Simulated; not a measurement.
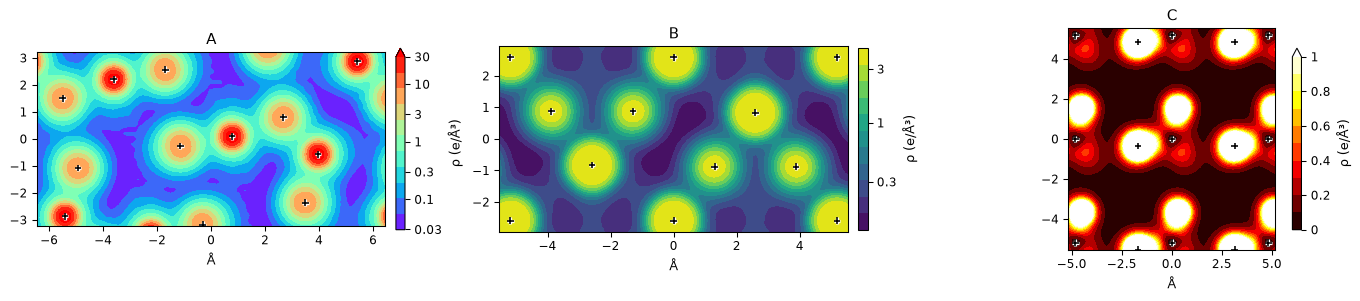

The valence electron density of 3 systems, each on a plane through atoms (crosses mark nuclei in the plane).

The calculation used DFT, PBE, plane-wave PAW, default files, scalar-relativistic, frozen cores.

System 1: Ta₅N₆, the (11̄0) plane of the conventional cell. Space group P6₃/mcm; not relaxed (largest force 0.9 eV/Å); computed pressure about 9 GPa in this cell.

```yaml
crystal:
  lattice:
    - [5.17600, 0.00000, 0.00000]
    - [-2.58800, 4.48255, 0.00000]
    - [0.00000, 0.00000, 10.35300]
  atoms:
    - { symbol: Ta, position: [0.33333, 0.66667, 0.00000] }
    - { symbol: Ta, position: [0.66667, 0.33333, 0.50000] }
    - { symbol: Ta, position: [0.66667, 0.33333, 0.00000] }
    - { symbol: Ta, position: [0.33333, 0.66667, 0.50000] }
    - { symbol: Ta, position: [0.32000, 0.00000, 0.25000] }
    - { symbol: Ta, position: [0.32000, 0.32000, 0.75000] }
    - { symbol: Ta, position: [0.00000, 0.32000, 0.25000] }
    - { symbol: Ta, position: [0.68000, 0.00000, 0.75000] }
    - { symbol: Ta, position: [0.68000, 0.68000, 0.25000] }
    - { symbol: Ta, position: [0.00000, 0.68000, 0.75000] }
    - { symbol: N, position: [0.34000, 0.00000, 0.62500] }
    - { symbol: N, position: [0.34000, 0.34000, 0.12500] }
    - { symbol: N, position: [0.00000, 0.34000, 0.62500] }
    - { symbol: N, position: [0.66000, 0.00000, 0.12500] }
    - { symbol: N, position: [0.66000, 0.66000, 0.62500] }
    - { symbol: N, position: [0.00000, 0.66000, 0.12500] }
    - { symbol: N, position: [0.00000, 0.66000, 0.37500] }
    - { symbol: N, position: [0.66000, 0.66000, 0.87500] }
    - { symbol: N, position: [0.66000, 0.00000, 0.37500] }
    - { symbol: N, position: [0.00000, 0.34000, 0.87500] }
    - { symbol: N, position: [0.34000, 0.34000, 0.37500] }
    - { symbol: N, position: [0.34000, 0.00000, 0.87500] }
```

System 2: Ga₂O₃, the (010) plane of the conventional cell. Space group C2/m; computed pressure about 5 GPa in this cell.

System 3: Si₂N₂O, the (110) plane of the conventional cell. Space group Cmc2₁; computed pressure about 6 GPa in this cell.

### Which map belongs to which system?

Panel A is system 2, Ga₂O₃: the plane holds Ga and O. Ga–O (1.85 Å): ρ is about 0.83 e/Å³ halfway. Panel B is system 1, Ta₅N₆: the plane holds Ta and N. Ta–N (2.14 Å): ρ at the midpoint is about 0.64 e/Å³. Panel C is system 3, Si₂N₂O: the plane holds Si and N. Si–N (1.72 Å): ρ is about 1.1 e/Å³ halfway.

Timing: 3 timed runs behind this (inputs of 10 to 22 atoms) took 6 to 42 s of wall time each, on 4 threads of AMD EPYC 9R45 (Zen 5) or Intel Xeon 6975P-C (Granite Rapids). Launch command: `dft run input.yaml --threads 4 --pin off --max-ram 8192MiB --backend cpu --events-out ev --progress --plain --runs-dir out`. The hosts were shared, so the times are rough. The program was a development build.
